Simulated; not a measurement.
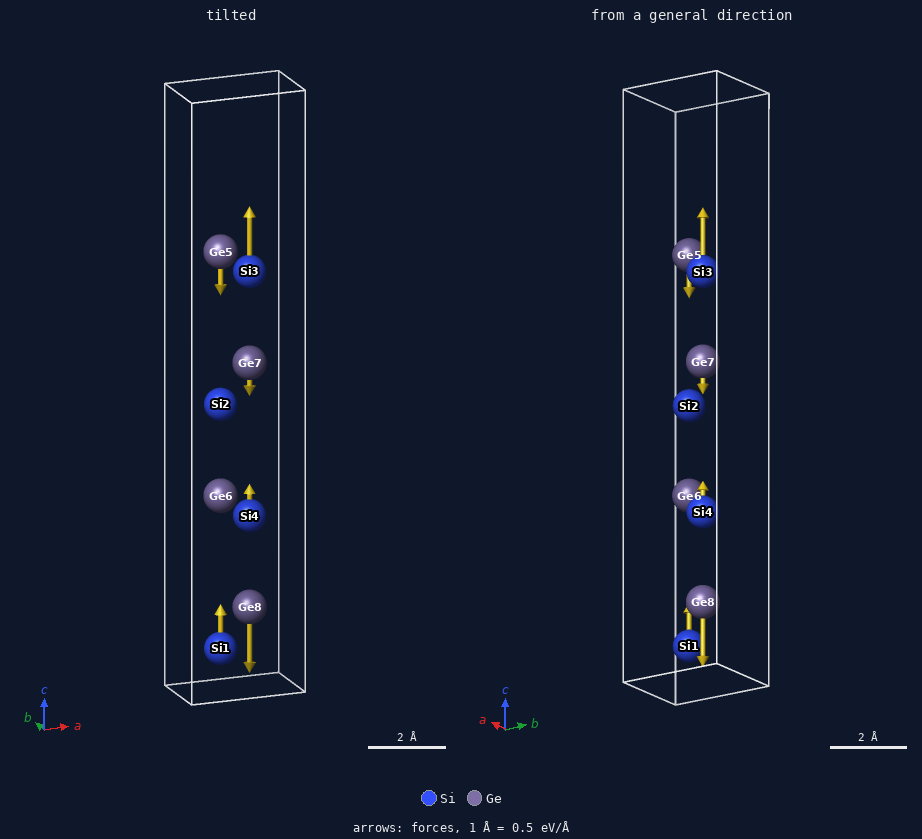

We look at a spheres-only model of the crystal slightly off an axis and from a general direction. Atoms at the boundary of the simulation cell (the box) are drawn once for each face, edge or corner they touch. The arrows are the computed forces on the atoms.

System: SiGe. The calculation used an electronic-structure code, DFT r2SCAN, scalar-relativistic, plane waves, PAW, with E_cut = 500 eV, Brillouin-zone sampling on an 8×8×2 mesh, Gaussian smearing of 0.05 eV, no spin polarisation.

> Could this be the end point of a relaxation?

No. The atoms still feel forces of up to about 0.66 eV/Å, far above a usual threshold of 0.01 to 0.03 eV/Å.

> Which atom feels the largest force?

Si3 and Ge8, about 0.66 eV/Å.

The structure comes from a structure listed in the Materials Project. The crystal was then opened or pressed together across a cut. It was run through an electronic-structure code as a DFT input.

Run time: the r2SCAN single point behind this (8 atoms in its input) took 44 s of wall time on 2 threads of Intel Xeon at 2.5 GHz (Skylake/Cascade Lake), with a peak memory of 0.9 GiB. The host was shared with other jobs. The program was a development build.
